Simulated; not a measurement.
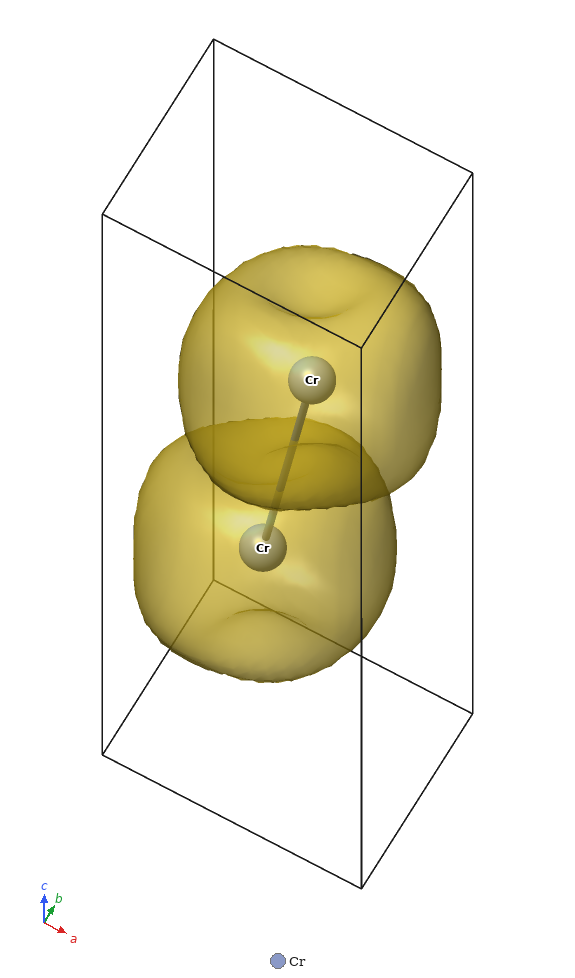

*Cr. Isosurface of the spin density (up minus down) at +0.08 e/Å³ (yellow), seen at an oblique angle. Sticks mark near contacts.*

Space group P6₃/mmc; computed pressure about −22 GPa in this cell; spin-polarised.

Theory: Kohn-Sham DFT of a periodic cell, B3LYP, built-in PAW.

The density is the valence pseudo-density of a PAW calculation; it isn't the true density close to the nuclei.

### Describe the spin distribution.

The largest spin moments sit on Cr: +1.4 μB (×2) in one cell of 2 atoms: parallel main moments (a ferromagnetic arrangement) in this solution. The cell of the calculation (2 atoms) carries 3.0 μB of net spin moment.

A run of the B3LYP single point behind this (2 atoms in its input) took 32 s (wall time) on 2 threads of Arm Neoverse V2, with a peak memory of 0.59 GiB. The host was shared, so the time is rough. The program was a development build.
